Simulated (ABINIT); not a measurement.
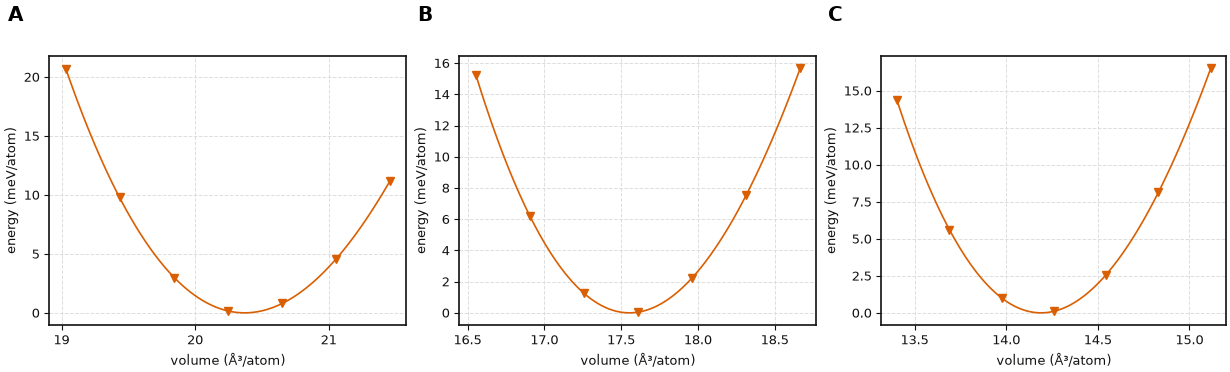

Each panel shows the energy against volume for one of these solids: BeS, F-43m (No. 216); MgS, Fm-3m (No. 225); MgSe, Fm-3m (No. 225).

How it was computed, with ABINIT 10.8.3: plane-wave DFT, no spin polarisation; energies at scaled volumes of the given cell, shape and fractions fixed, counted from the fit's minimum, third-order Birch-Murnaghan fit. Level: PBE with D3.

> Which panel belongs to which solid?

A is MgSe (energy from 0.13 meV/atom to 20.70 meV/atom, V0 20.37 Å³/atom, B0 67.3 GPa); B is MgS (energy from 0.04 meV/atom to 15.66 meV/atom, V0 17.55 Å³/atom, B0 78.4 GPa); C is BeS (energy from 0.10 meV/atom to 16.51 meV/atom, V0 14.19 Å³/atom, B0 96.7 GPa).

For BeS, limits of the calculation: pressures at fixed basis lie under the slope of the energies.

For MgS, limits of the calculation: pressures at fixed basis lie under the slope of the energies.

For MgSe, limits of the calculation: pressures at fixed basis lie under the slope of the energies.

Run times: 3 timed runs behind this (PBE+D3 equation of state; inputs of 2 atoms) took 45 to 81 s of wall time each, on one thread of Arm Neoverse V1 or Arm Neoverse V2. Launch command: `abinit run.abi > log 2>&1`. The hosts were shared with other jobs, which can slow a run.
